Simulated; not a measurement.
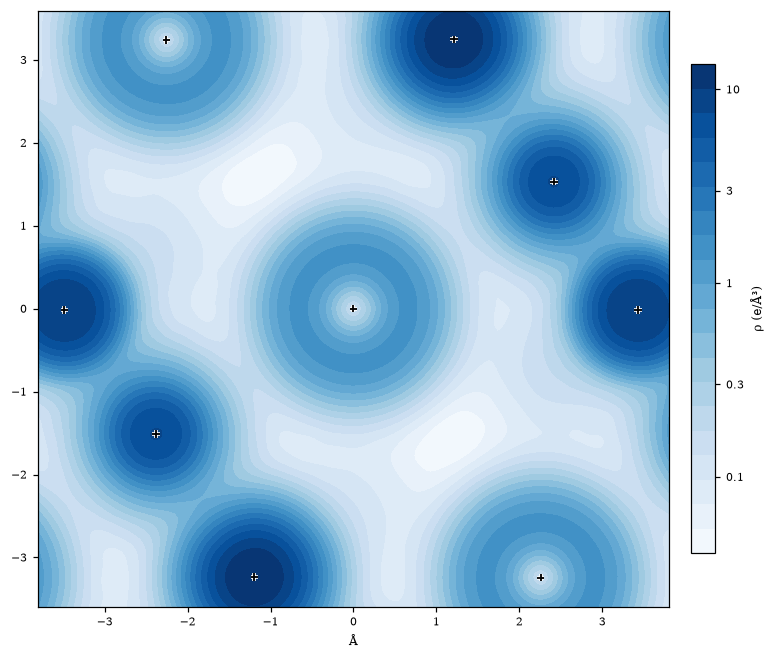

The valence charge density (pseudo) on a plane through atoms (crosses mark nuclei in the plane).

Theory: DFT PBEsol, scalar-relativistic, plane waves, PAW.

Candidates:
A. Ba6GdTi5O18 (cell with a defect), a = 6.92 Å, b = 6.92 Å, c = 8.95 Å, α = 74.90°, β = 74.90°, γ = 69.66°. Spin-polarised.
B. SnO2, a = 6.74 Å, b = 6.74 Å, c = 8.00 Å, α = 114.92°, β = 114.92°, γ = 90.00°. Space group P4₂/mnm; a structure from a database of computed crystals, not necessarily the ambient phase.
C. InTe16Pb15 (cell with a defect), a = 11.16 Å, b = 11.16 Å, c = 11.16 Å, α = 109.47°, β = 109.47°, γ = 109.47°. Spin-polarised.

> Which candidate gave the map?

Candidate A: Ba6GdTi5O18 on the (001) plane of the calculation cell, which holds Ba, Gd, Ti and O. Ti–O (1.86 Å): ρ is about 0.91 e/Å³ halfway. Gd–O (2.10 Å): ρ is about 0.8 e/Å³ halfway.

Cost: 3 timed runs behind this (inputs of 24 to 32 atoms) needed 2.4 to 58 s of wall time each, on 8 threads of AMD EPYC 9B14 (Zen 4) or Intel Xeon Platinum 8581C (Emerald Rapids). The hosts were shared, so the times are rough. The program was a development build.
